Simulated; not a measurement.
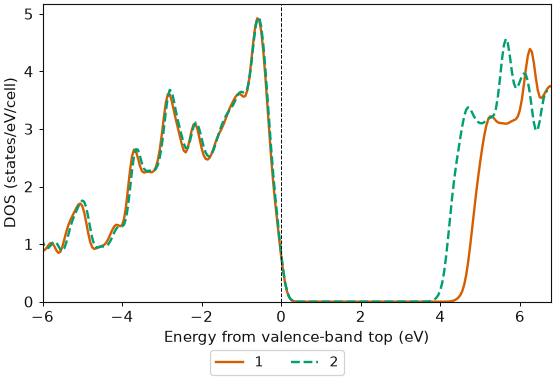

Total densities of states of LiAlH4, space group I4_1/a (No. 88), 12 atoms in the cell, by two methods on the same cell. The curves are built from the levels of the k mesh with Gaussians 0.3 eV wide, which also blur the band edges. Each is counted from its own valence-band top.

Which curve is which? The methods: r2SCAN, PBE.

1 is r2SCAN; 2 is PBE. r2SCAN gives a gap of 4.51 eV and PBE gives a gap of 3.98 eV.

Settings. r2SCAN: DFT, r2SCAN, plane waves, PAW, no spin polarisation, 8×8×8 k mesh, 500 eV cutoff. PBE: DFT, PBE, plane waves, PAW, no spin polarisation, 8×8×8 k mesh, 420 eV cutoff, Fermi-Dirac smearing of 0.02 eV.

Timing: of two timed runs behind this, the shorter took 9.3 s of wall time and the longer 11 s, on one NVIDIA H100 GPU, with 2 threads of AMD EPYC 7R13 (Zen 3). Shared hosts; development build.
